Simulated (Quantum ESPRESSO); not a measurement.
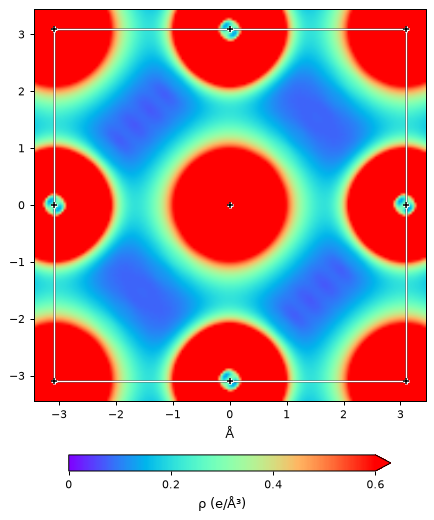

The valence charge density (pseudo) on a plane through atoms (crosses mark nuclei in the plane).

All numbers below come from Kohn-Sham DFT of a periodic cell, PBEsol, GBRV 1.5 PBEsol in Quantum ESPRESSO 7.5.

Candidates:
A. Ge, a = 4.00 Å, b = 4.00 Å, c = 6.60 Å, α = 90.00°, β = 90.00°, γ = 120.00°. Space group P6₃/mmc; a cell that goes back to a database of computed crystals (as listed there, or changed since), not necessarily the ambient phase.
B. ZrSe₂, a = 3.80 Å, b = 3.80 Å, c = 6.19 Å, α = 90.00°, β = 90.00°, γ = 120.00°. Space group P-3m1.
C. YSb, a = 6.19 Å, b = 6.19 Å, c = 6.19 Å, α = 90.00°, β = 90.00°, γ = 90.00°. Space group Fm-3m; computed pressure about −2 GPa in this cell.

> Which system is this?

Candidate C: YSb on the (010) plane of the conventional cell, which holds Sb and Y. Y–Sb (3.10 Å): ρ is about 0.22 e/Å³ halfway.

Run times: 3 timed runs behind this (PBEsol single point; inputs of 2 to 4 atoms) needed 18 to 34 s of wall time each, on 2 MPI ranks of Arm Neoverse V2 or Intel Xeon 6975P-C (Granite Rapids). The hosts were shared, so the times are rough.
